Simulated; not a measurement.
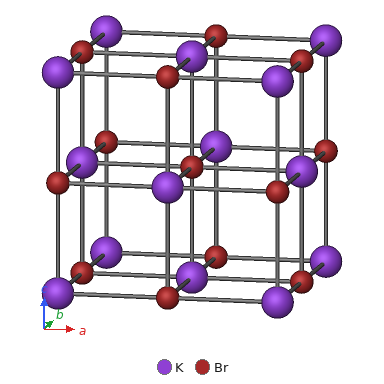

System: KBr, space group Fm-3m (No. 225). The picture shows the conventional cell.

The given structure:
```xyz
2
Lattice="0.0000 3.3500 3.3500 3.3500 0.0000 3.3500 3.3500 3.3500 0.0000" Properties=species:S:1:pos:R:3 pbc="T T T"
K     0.0000    0.0000    0.0000
Br    3.3500    3.3500    3.3500
```

How it was computed, with an electronic-structure code: elements put in turn on all sites of one element of the given relaxed cell, each crystal relaxed again keeping its symmetry; energy over elements is per atom, over the elements' standard states; plane waves with PAW datasets, Γ-centred k mesh; energies extrapolated to zero smearing. Level: PBE, no spin polarisation.

wave cutoff 420 eV.

What does the calculation give for the formation energies of the crystals made by putting other elements on the sites of K? The cases: Ag; Li; Tl.

The lowest is Li, at −1.55 eV/atom; the next, Tl, is 0.67 eV/atom higher. In rising order: Li (−1.55), Tl (−0.88), Ag (−0.32), in eV/atom. The volume per atom, in Å³, is 24.9 for Ag, 20.9 for Li and 38.6 for Tl.

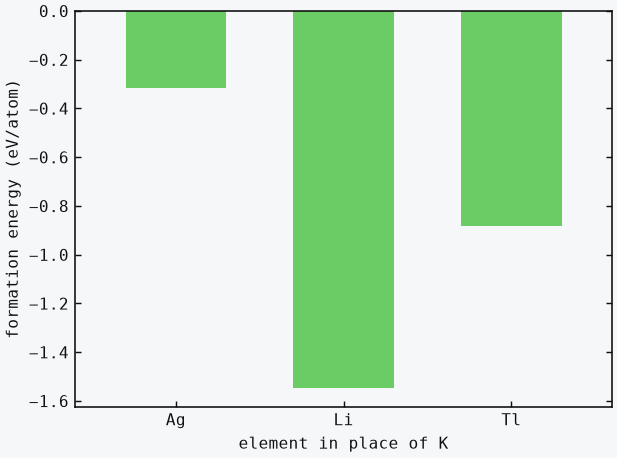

Caveats: a crossing between the sampled k points may be missed.

Run times: 4 timed runs behind this (PBE cell relaxation; inputs of 2 atoms) took 1.5 to 10 s of wall time each, on 1 to 4 threads of Intel Xeon at 2.5 GHz (Skylake/Cascade Lake), where recorded. Launch command of the longest: `dft run input.yaml --threads 4 --pin off --max-ram 8192MiB --backend cpu --events-out ev --progress --plain --runs-dir out`. Some hosts were shared, and the program was a development build.
